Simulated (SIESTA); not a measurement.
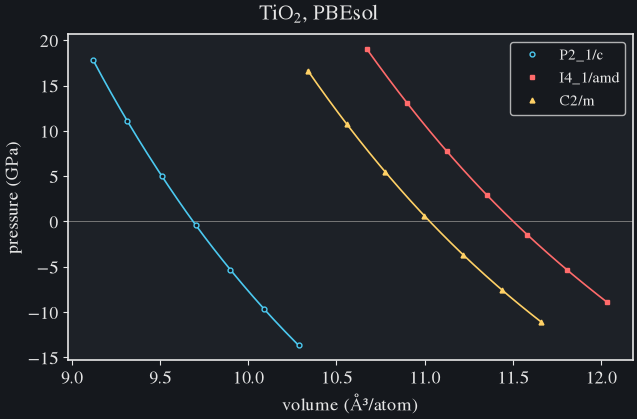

Pressure against volume, with one curve for each structure, for TiO₂.

Settings that differ: P2_1/c: k mesh 4×4×4; I4_1/amd: k mesh 8×8×8; C2/m: k mesh 7×4×3.

The fitted equilibrium volumes, smallest first, are P2_1/c 9.689, C2/m 11.030, I4_1/amd 11.504 Å³/atom. The fitted bulk moduli, smallest first, are I4_1/amd 216.8, C2/m 224.2, P2_1/c 259.5 GPa. For P2_1/c, the pressure falls from 17.79 GPa at volume 9.12 Å³/atom to −13.67 GPa at 10.29 Å³/atom, and changes sign near 9.69 Å³/atom. For I4_1/amd, the pressure falls from 19.01 GPa at volume 10.67 Å³/atom to −8.93 GPa at 12.04 Å³/atom, and changes sign near 11.51 Å³/atom. For C2/m, the pressure falls from 16.65 GPa at volume 10.34 Å³/atom to −11.04 GPa at 11.66 Å³/atom, and changes sign near 11.03 Å³/atom.

Computed with SIESTA 5.4.2: DFT in numerical atomic orbitals with pseudopotentials, no spin polarisation; energies at scaled volumes of the given cell, shape and fractions fixed, counted from the fit's minimum, third-order Birch-Murnaghan fit. Level: PBEsol.

```
       setting                                                                     value
   occupations                                                               Fermi–Dirac
smearing width                                                                   0.05 eV
    potentials  PseudoDojo 0.4 standard, converted to PSML, two zetas on semicore shells
```

Caveats: mulliken charges of long orbitals; the atomic fractions, and in a volume scan the shape, are frozen while scaling, which makes layered, chain and framework solids too stiff.

Time and hardware: 3 timed runs behind this (PBEsol equation of state; inputs of 6 to 12 atoms) took 16 to 26 min of wall time each, on one thread of Arm Neoverse V1 or Arm Neoverse V2. The hosts were shared with other jobs.
